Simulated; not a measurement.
Start from this file.

```cif
data_structure
_symmetry_space_group_name_H-M 'P 1'
_symmetry_Int_Tables_number 1
_cell_length_a 4.2703
_cell_length_b 4.2703
_cell_length_c 4.2703
_cell_angle_alpha 90.000
_cell_angle_beta 90.000
_cell_angle_gamma 90.000
_cell_volume 77.87
loop_
_atom_site_label
_atom_site_type_symbol
_atom_site_fract_x
_atom_site_fract_y
_atom_site_fract_z
_atom_site_occupancy
Mg1 Mg 0.00000 0.00000 0.00000 1
O1 O 0.50000 0.00000 0.00000 1
Mg2 Mg 0.00000 0.50000 0.50000 1
O2 O 0.50000 0.50000 0.50000 1
Mg3 Mg 0.50000 0.00000 0.50000 1
O3 O 0.00000 0.00000 0.50000 1
Mg4 Mg 0.50000 0.50000 0.00000 1
O4 O 0.00000 0.50000 0.00000 1
```

Describe what this structure looks like.

The structure is one of MgO. The symmetry is that of Fm-3m (No. 225), on a face-centred cubic lattice. The prototype is rock salt (NaCl type). In the cell are 4 Mg, 4 O, which makes 4 formula units. The Mg atoms are each bonded to six O in an octahedral arrangement at 2.14 Å. The neighbours of O are six Mg in an octahedral arrangement at 2.14 Å. The bonds build a three-dimensional framework.

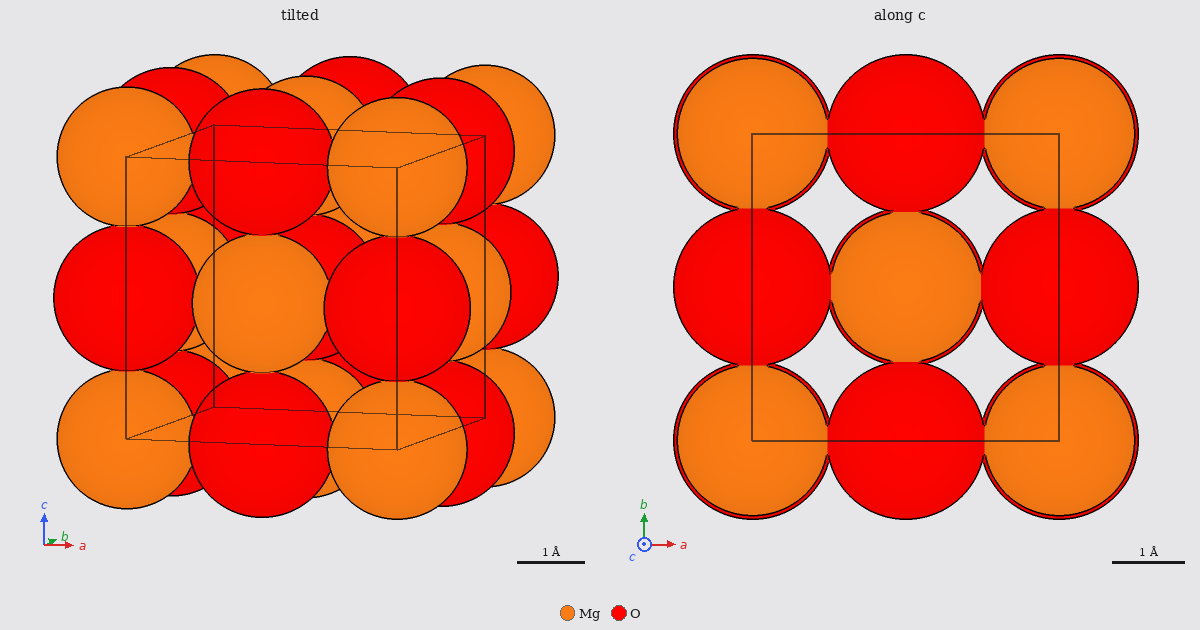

Space-filling representation of a periodic structure, projected slightly off an axis and along the c axis. The conventional unit cell is outlined; an atom on or near a face, edge or corner is repeated at each equivalent position. Colours: magnesium orange, oxygen red.

The initial geometry was a structure based on an entry of the Crystallography Open Database. Earlier steps of the study may have refined or changed the cell and positions. It was run through an electronic-structure code as a DFT input.

At this level of theory the cell isn't at rest (stretched, at -6 GPa), so its distances can differ from those at equilibrium, the more so the softer the solid.

Time and hardware: a run of the PBE+D3(BJ) single point behind this (2 atoms in its input) took 0.74 s on 4 threads of Arm Neoverse V2, with a peak memory of 0.25 GiB. The command was `dft run input.yaml --threads 4 --pin off --max-ram 10240MiB --backend cpu --events-out ev --progress --plain --runs-dir out`. The host was shared with other jobs. The program was a development build.
